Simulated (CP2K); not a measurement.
## Energy of HgTe along an even scaling of the cell

System: HgTe (F-43m, 2 atoms in the cell).
Method: Kohn-Sham DFT of a periodic cell, LDA, GTH-PADE with UZH-TZVP basis, no spin polarisation (CP2K 2026.2).

The 6 runs differ only in the geometry, by an even scaling of the cell at fixed fractional positions. The structure derives from an entry of the Crystallography Open Database.

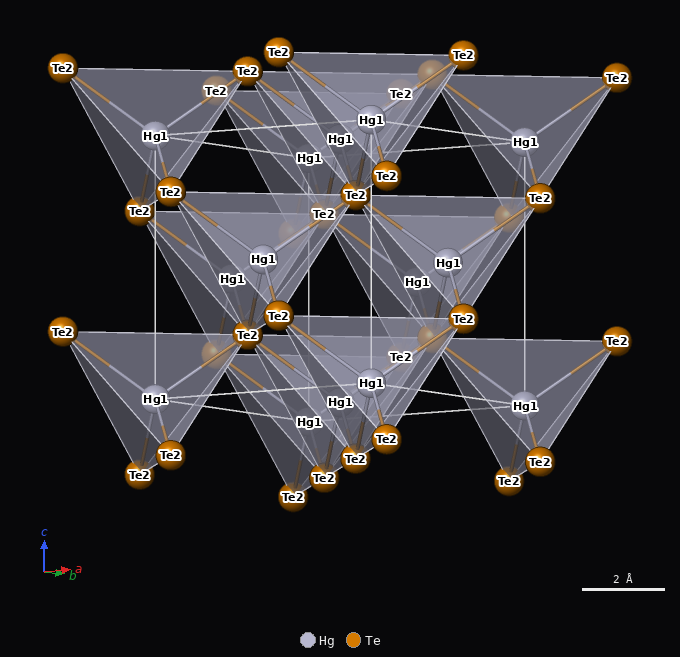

Figure 1. The structure of run 4 (polyhedral view of the cell 4 times as large as that of the calculation, set on its symmetry axes, seen at an oblique angle; polyhedra are completed across the faces of the cell; atoms are numbered from 1 in the order of the input).

## Input of run 4
```
&GLOBAL
  PROJECT hgte_eos
  RUN_TYPE ENERGY_FORCE
  PRINT_LEVEL LOW
&END GLOBAL
&FORCE_EVAL
  METHOD QS
  STRESS_TENSOR ANALYTICAL
  &DFT
    BASIS_SET_FILE_NAME BASIS_MOLOPT_UZH
    POTENTIAL_FILE_NAME GTH_POTENTIALS
    WFN_RESTART_FILE_NAME previous-RESTART.kp
    &MGRID
      CUTOFF 450
      REL_CUTOFF 60
      NGRIDS 4
    &END MGRID
    &QS
      METHOD GPW
      EPS_DEFAULT 1.0E-10
    &END QS
    &KPOINTS
      SCHEME MONKHORST-PACK 7 7 7
      GAMMA_CENTERED T
      SYMMETRY T
      SYMMETRY_BACKEND SPGLIB
    &END KPOINTS
    &SCF
      SCF_GUESS RESTART
      EPS_SCF 1.0E-6
      MAX_SCF 100
      ADDED_MOS 10
      CHOLESKY OFF
      EPS_EIGVAL 1.0E-7
      &DIAGONALIZATION ON
        ALGORITHM STANDARD
      &END DIAGONALIZATION
      &MIXING ON
        METHOD BROYDEN_MIXING
        ALPHA 0.4
        BETA 1.5
        NBUFFER 8
      &END MIXING
      &SMEAR ON
        METHOD FERMI_DIRAC
        ELECTRONIC_TEMPERATURE [K] 580.226
      &END SMEAR
    &END SCF
    &XC
      &XC_FUNCTIONAL
        &LDA_X
        &END LDA_X
        &LDA_C_PW
        &END LDA_C_PW
      &END XC_FUNCTIONAL
    &END XC
    &PRINT
      &KPOINTS ON
      &END KPOINTS
      &MULLIKEN ON
      &END MULLIKEN
      &MO ON
        ENERGIES T
        OCCUPATION_NUMBERS T
        &EACH
          QS_SCF 0
        &END EACH
        ADD_LAST NUMERIC
      &END MO
    &END PRINT
  &END DFT
  &SUBSYS
    &CELL
      ABC 4.5760962643 4.5760962643 4.5760962643
      ALPHA_BETA_GAMMA 60.0000000007 60.0000000005 60.0000000009
      PERIODIC XYZ
    &END CELL
    &COORD
      SCALED
      Hg  0.0000000000 0.0000000000 0.0000000000
      Te  0.7500000000 0.7500000000 0.7500000000
    &END COORD
    &KIND Hg
      BASIS_SET TZVP-MOLOPT-PBE-GTH-q12
      POTENTIAL GTH-PADE-q12
    &END KIND
    &KIND Te
      BASIS_SET TZVP-MOLOPT-PBE-GTH-q6
      POTENTIAL GTH-PADE-q6
    &END KIND
    &PRINT
      &ATOMIC_COORDINATES ON
      &END ATOMIC_COORDINATES
      &CELL ON
      &END CELL
      &SYMMETRY ON
      &END SYMMETRY
    &END PRINT
  &END SUBSYS
  &PRINT
    &FORCES ON
    &END FORCES
    &STRESS_TENSOR ON
    &END STRESS_TENSOR
  &END PRINT
&END FORCE_EVAL
```

Command:
```bash
OMP_NUM_THREADS=2 cp2k.psmp -i hgte_eos.inp -o hgte_eos.out
```

Run 2 has the same physical settings and fractional positions; its lattice vectors (Å) are:
```
   4.484550    0.000000    0.000000
   2.242275    3.883734    0.000000
   2.242275    1.294578    3.661619
```

## Results, with one run withheld

| run | volume per atom (Å³) | free energy per atom, from the lowest run given (meV) | pressure (GPa) |
| --- | --- | --- | --- |
| 1 | 31.223 | 34.03 | 4.57 |
| 2 | 31.887 | ? | ? |
| 3 | 32.551 | 7.40 | 1.96 |
| 4 | 33.880 | 0.00 | −0.09 |
| 5 | 34.544 | 2.19 | −0.95 |
| 6 | 35.208 | 7.72 | −1.70 |

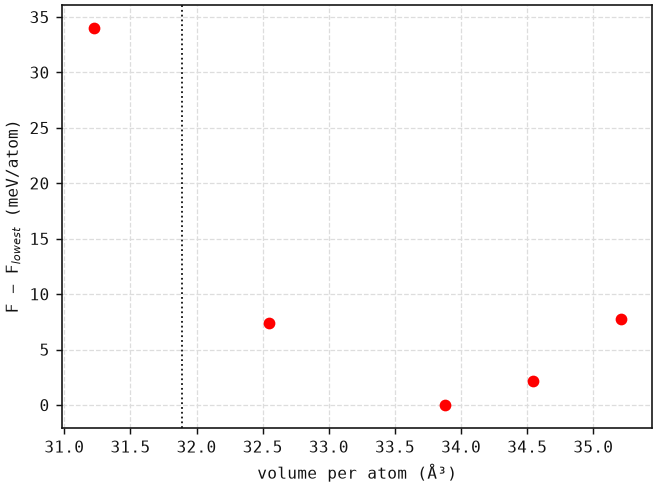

Figure 2. Free energy per atom of the runs given; the dotted line marks run 2.

Fit the runs given and predict run 2.

A cubic polynomial in V^(−2/3) (the Birch–Murnaghan form), fitted to the 5 runs given, misses them by under 0.01 meV per atom. With x = V^(−2/3) − 0.09636 Å⁻², it reads F = 0.62034 + 1771.5 x + 1.2294e+06 x² + 7.1484e+06 x³ (meV per atom). At run 2 it gives 18.01 meV per atom, and the run itself gives 18.01. The slope of the fit gives a pressure −dF/dV of 3.19 GPa there, and the run prints 3.19 GPa. The fit has its minimum at 33.812 Å³ per atom, where V d²F/dV² gives 46.8 GPa: the bulk modulus at this level, since symmetry fixes the shape and the positions.

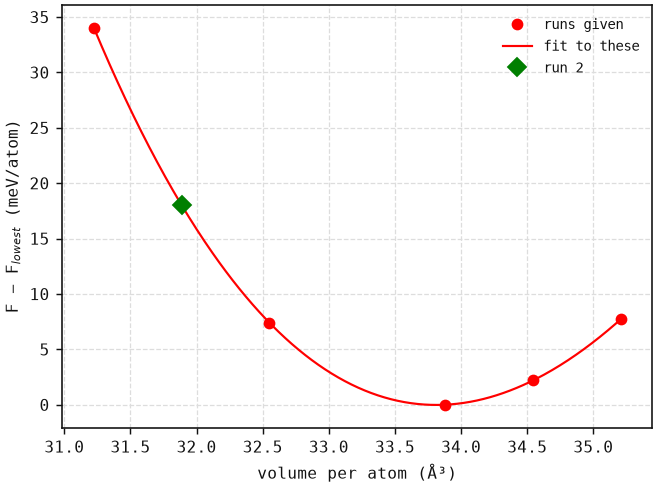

Figure 3. The fit and the withheld run.

## Some lines of the output (run 2)
```
[...]
 CELL_REF| Volume [angstrom^3]:                                        63.773686
                        Smear method:                                FERMI_DIRAC
  Step     Update method      Time    Convergence         Total energy    Change
  Fermi energy:                                                 0.16556855415688
  Total energy:                                               -49.42570195712693
  Total energy (extrapolated to T->0):                        -49.42569014651987
 MO| E(Fermi):            0.165569 a.u.          4.505349 eV
 MO| Band gap:            0.152889 a.u.          4.160311 eV
 MO| Band gap:            0.156759 a.u.          4.265639 eV
 MO| Band gap:            0.162755 a.u.          4.428779 eV
 MO| Band gap:            0.151796 a.u.          4.130586 eV
 MO| Band gap:            0.187253 a.u.          5.095417 eV
 MO| Band gap:            0.194462 a.u.          5.291567 eV
 MO| Band gap:            0.159934 a.u.          4.352031 eV
```

Notes: Spin–orbit coupling is left out, which matters for Hg.

Time and hardware: 6 timed runs behind this (LDA single point; inputs of 2 atoms) took 10 to 13 s of wall time each (median 11 s), on 2 threads of Arm Neoverse V2. The hosts were shared with other jobs.
